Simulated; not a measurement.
# AlGa3N4: what the fields show

Input

```
crystal:
  lattice:
    - [4.4676279353, 0.0, 0.0]
    - [0.0, 4.4676279353, 0.0]
    - [0.0, 0.0, 4.4676279353]
  atoms:
    - { symbol: Al, position: [0.0, 0.0, 0.0] }
    - { symbol: Ga, position: [0.5, 0.5, 0.0] }
    - { symbol: Ga, position: [0.5, 0.0, 0.5] }
    - { symbol: Ga, position: [0.0, 0.5, 0.5] }
    - { symbol: "N", position: [0.7550309204, 0.7550309204, 0.2449690796] }
    - { symbol: "N", position: [0.7550309204, 0.2449690796, 0.7550309204] }
    - { symbol: "N", position: [0.2449690796, 0.7550309204, 0.7550309204] }
    - { symbol: "N", position: [0.2449690796, 0.2449690796, 0.2449690796] }
basis:
  ecutwfc: 420
kpoints:
  mp_grid: { grid: [6, 6, 6] }
hamiltonian:
  xc: pbesol
scf:
  occupations: { method: gaussian, width: 0.05 }
output:
  forces: true
  stress: true
  eigenvalues: true
  write_density: true
  write_potential: true
  elf: true
  volumetric_format: npy
```

Launched as:

```sh
dft run input.yaml --threads 2 --pin off --max-ram 5120MiB --backend cpu --events-out ev --progress --plain --runs-dir out
```

Below, planes, directions and counts refer to the conventional cell (a = 4.47 Å, b = 4.47 Å, c = 4.47 Å, α = 90.00°, β = 90.00°, γ = 90.00°).

Space group P-43m; a cell that goes back to a database of computed crystals (as listed there, or changed since), not necessarily the ambient phase.

Method: DFT PBEsol, scalar-relativistic, plane waves, PAW.

Core electrons are frozen (PAW), and the valence fields are smoothed inside the atomic spheres.

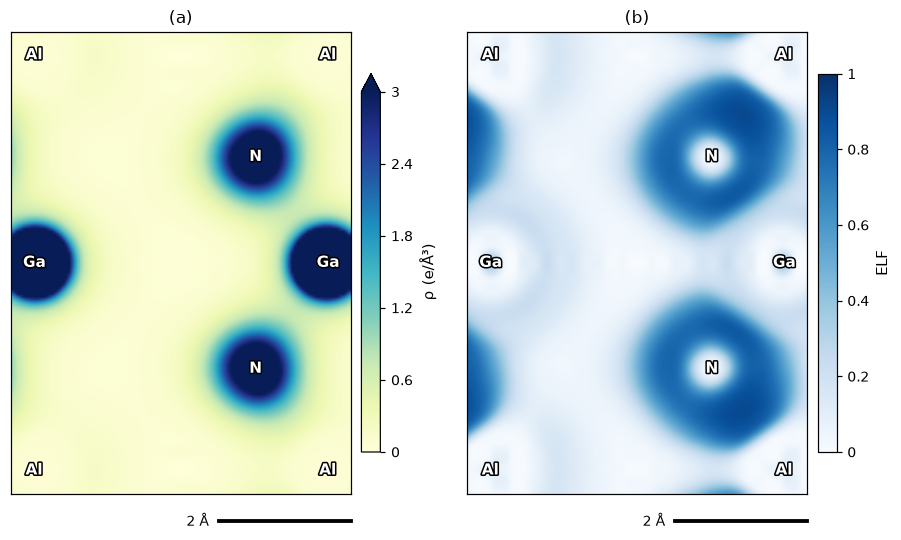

Figure 1. (a) valence charge density (pseudo); (b) ELF on the (110) plane of the conventional cell.

What does the map show?

The plane passes through Al, Ga and N nuclei. Al–N (1.90 Å): ρ at the midpoint is about 0.69 e/Å³; the ELF peaks at about 0.90 between the atoms: a polar covalent bond. Ga–N (1.95 Å): ρ at the midpoint is about 0.74 e/Å³; the ELF peaks at about 0.85 in the valence shell of N, 0.7 Å from its nucleus, and is about 0.45 at the midpoint. The density dies away to nearly zero in the voids. The features right at Ga lie inside the PAW spheres, where the map follows smoothed inner orbitals and isn't to be read closely.

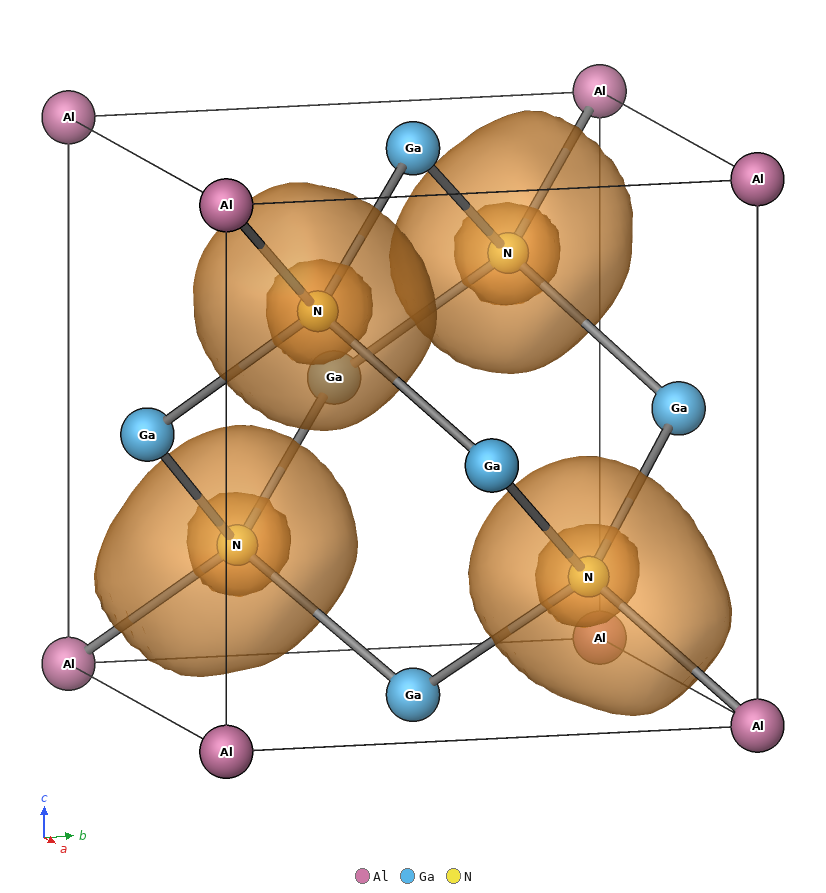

Figure 2. Isosurface of the electron localisation function at 0.65 (orange), seen slightly off an axis. Core shells and regions of very low density are left out. Sticks mark near contacts.

Where are the electrons localised?

At this value the surface marks out four regions on N in which the atom's valence shell and bonds are merged, counted in one cell of 8 atoms. Any copies at cell faces, edges or corners count once.

Metal or insulator at this level of theory?

It is gapped, with a Kohn–Sham gap of 2.3 eV on the k-point mesh, an upper bound to the gap of this method.

Timing: a run of the PBEsol single point behind this (8 atoms in its input) took 7.3 s on 2 threads of Arm Neoverse N1, with a peak memory of 0.34 GiB. The host was shared, so the time is rough. The program was a development build.
